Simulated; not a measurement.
Structure data:

```
As In
1.0
    -6.09396    0.00000    0.00000
     0.00000    0.00000    6.18676
     0.00000    6.09396    0.00000
As In
4 4
Direct
  0.25000 0.25000 0.25000
  0.75000 0.25000 0.75000
  0.75000 0.75000 0.25000
  0.25000 0.75000 0.75000
  0.00000 0.00000 0.00000
  0.50000 0.00000 0.50000
  0.50000 0.50000 0.00000
  0.00000 0.50000 0.50000
```

### Interpret the file: composition, symmetry and coordination.

The formula is InAs. Strictly the space group is I-4m2 (No. 119, within 0.01 Å). It is a distorted form of a face-centred cubic structure, space group F-43m (No. 216) within 0.25 Å: zinc blende (sphalerite type). There are 8 atoms in the cell: 4 In, 4 As. The polyhedra are InAs4 tetrahedra; they share corners. Each As atom has four In in a tetrahedral arrangement at 2.65 Å around it. Each In atom has four As in a tetrahedral arrangement at 2.65 Å around it. The bonds build a three-dimensional framework.

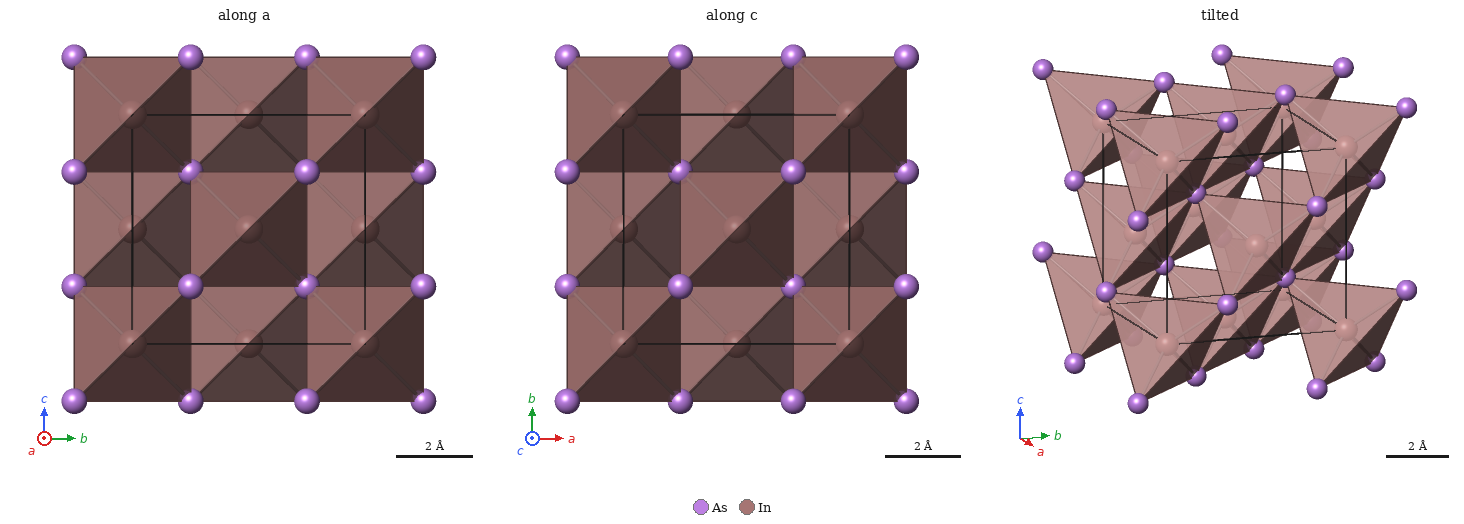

Polyhedral representation of a periodic structure, projected along the a axis, along the c axis and slightly off an axis. The parallelepiped is the drawn cell (a repeat of the simulation cell). Some atoms of the next cells are drawn as well.

It goes back to a structure as deposited in the Crystallography Open Database. The cell was then strained or its atoms displaced on purpose. It was the input of a calculation with the program.

Timing: the PBE single point behind this (2 atoms in its input) took 19 s (wall time) on 2 threads of Intel Xeon Platinum 8375C (Ice Lake), with a peak memory of 0.67 GiB. Command: `dft run input.yaml --threads 2 --pin off --max-ram 5120MiB --backend cpu --events-out ev --progress --plain --runs-dir out`. The host was shared, and the program was a development build.
